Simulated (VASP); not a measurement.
# Energy of Co along an even scaling of the cell

System: Co (2 atoms in the cell).
Method: Kohn-Sham DFT of a periodic cell, PBE, VASP PAW PBE potentials, recommended, spin-polarised (VASP 6.6.1).

The 7 runs differ only in the geometry, by an even scaling of the cell at fixed fractional positions. The structure derives from a Materials Project entry.

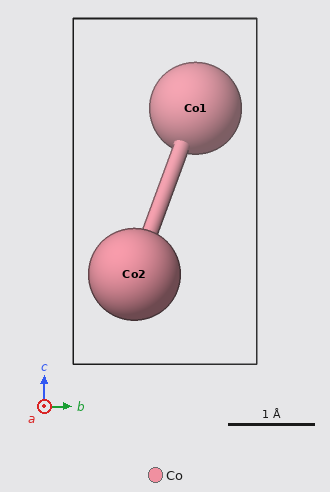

Figure 1. The structure of run 4 (ball-and-stick view of the cell of the calculation, along the a axis; atoms are numbered from 1 in the order of the input).

## INCAR of run 4
```
PREC = Accurate
ENCUT = 520
EDIFF = 1E-7
ISMEAR = -1
SIGMA = 0.05
LREAL = F
LASPH = T
NELM = 150
ALGO = Normal
ISIF = 2
LWAVE = F
LCHARG = F
ISPIN = 2
MAGMOM = 2 2
LORBIT = 11
LMAXMIX = 4
GGA = PE
NBANDS = 20
```

## KPOINTS of run 4
```
regular mesh
0
Gamma
  12 12 7
```

## POSCAR of run 4
```
Co
1.0
    2.4873648738      0.0000000000      0.0000000000
   -1.2436824369      2.1541211692      0.0000000000
    0.0000000000      0.0000000000      4.0632895034
Co
2
Direct
    0.3333333333      0.6666666667      0.7401390000
    0.6666666667      0.3333333333      0.2598610000
```

Command:
```bash
cat potpaw_PBE.64/Co/POTCAR > POTCAR
mpirun -np 1 vasp_std > vasp.out
```

Run 2 has the same physical settings and fractional positions; its lattice vectors (Å) are:
```
   2.453748    0.000000    0.000000
  -1.226874    2.125008    0.000000
   0.000000    0.000000    4.008373
```

## Results, with one run withheld

| run | volume per atom (Å³) | free energy per atom, from the lowest run given (meV) | pressure (GPa) |
| --- | --- | --- | --- |
| 1 | 10.233 | 28.18 | 14.52 |
| 2 | 10.450 | ? | ? |
| 3 | 10.668 | 2.95 | 4.39 |
| 4 | 10.886 | 0.00 | 0.05 |
| 5 | 11.103 | 2.65 | −3.85 |
| 6 | 11.321 | 10.31 | −7.36 |
| 7 | 11.539 | 22.51 | −10.54 |

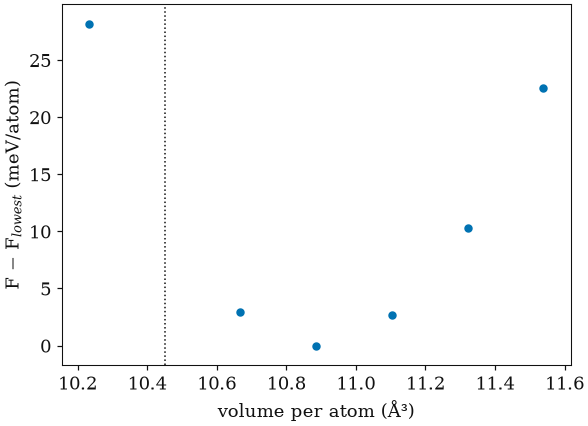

Figure 2. Free energy per atom of the runs given; the dotted line marks run 2.

What should run 2 give?

A cubic polynomial in V^(−2/3) (the Birch–Murnaghan form), fitted to the 6 runs given, misses them by at most 0.01 meV per atom. With x = V^(−2/3) − 0.20287 Å⁻², it reads F = 0.19088 − 529.4 x + 3.7802e+05 x² + 3.4804e+05 x³ (meV per atom). At run 2 it gives 12.13 meV per atom, and the run itself gives 12.13. The slope of the fit gives a pressure −dF/dV of 9.21 GPa there, and the run prints 9.20 GPa. The fit has its minimum at 10.888 Å³ per atom, where V d²F/dV² gives 205 GPa. Cell shape and fractional positions are held, so this is the stiffness under even scaling; the relaxed bulk modulus wasn't computed.

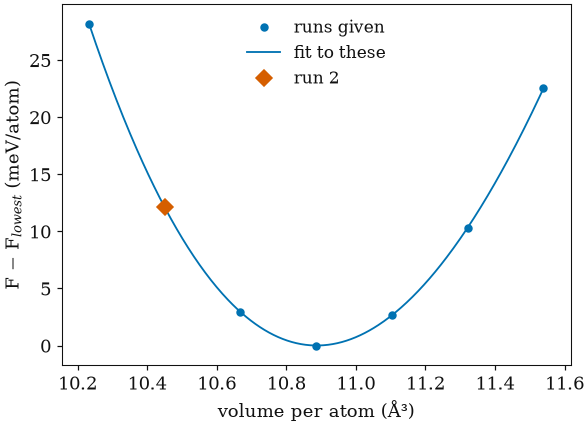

Figure 3. The fit and the withheld run.

## OSZICAR and lines of OUTCAR (run 2)
```
N       E                     dE             d eps       ncg     rms          rms(c)
DAV:   1     0.850220122222E+02    0.85022E+02   -0.82713E+03  9560   0.125E+03
DAV:   2    -0.115115913193E+02   -0.96534E+02   -0.86820E+02  9040   0.217E+02
DAV:   3    -0.159811113019E+02   -0.44695E+01   -0.42936E+01 10240   0.565E+01
DAV:   4    -0.160494919596E+02   -0.68381E-01   -0.68332E-01 10872   0.612E+00
DAV:   5    -0.160515997343E+02   -0.21078E-02   -0.21077E-02 10440   0.104E+00    0.156E+01
DAV:   6    -0.143987056163E+02    0.16529E+01   -0.68114E+00 10236   0.542E+01    0.635E+00
DAV:   7    -0.140676606344E+02    0.33104E+00   -0.99503E-01 10768   0.190E+01    0.386E+00
DAV:   8    -0.140440246567E+02    0.23636E-01   -0.16380E-02 12116   0.140E+00    0.188E+00
DAV:   9    -0.140297376984E+02    0.14287E-01   -0.31347E-03 14752   0.101E+00    0.472E-01
DAV:  10    -0.140293287889E+02    0.40891E-03   -0.57113E-04 11532   0.285E-01    0.126E-01
DAV:  11    -0.140293531711E+02   -0.24382E-04   -0.81325E-05 13260   0.143E-01    0.270E-02
DAV:  12    -0.140293543498E+02   -0.11787E-05   -0.11059E-05  9600   0.305E-02    0.144E-02
DAV:  13    -0.140293538624E+02    0.48740E-06   -0.11639E-06 13288   0.109E-02    0.678E-03
DAV:  14    -0.140293540415E+02   -0.17911E-06   -0.38167E-07  9496   0.569E-03    0.234E-03
DAV:  15    -0.140293539320E+02    0.10951E-06   -0.23446E-08  4832   0.202E-03    0.633E-04
DAV:  16    -0.140293539584E+02   -0.26392E-07   -0.73897E-09  4564   0.937E-04
   1 F= -.14029354E+02 E0= -.14021521E+02  d E =-.156664E-01  mag=     3.1729
[... from OUTCAR:]
  free energy    TOTEN  =       -14.02935396 eV
  energy without entropy =      -14.01368754  energy(sigma->0) =      -14.02152075
 E-fermi :  10.8144     XC(G=0): -13.6223     alpha+bet :-18.4056
  free  energy   TOTEN  =       -14.0293539584 eV
  energy  without entropy=      -14.0136875390  energy(sigma->0) =      -14.02152075
```

Wall time of the runs with 2 atoms in the input: PBE equation of state (6 runs), 62 s to 1.8 min each; PBE single point, 67 s. They ran on one MPI rank of Intel Xeon Platinum 8488C (Sapphire Rapids). This isn't a like-for-like benchmark. The hosts were shared with other jobs, which can slow a run.
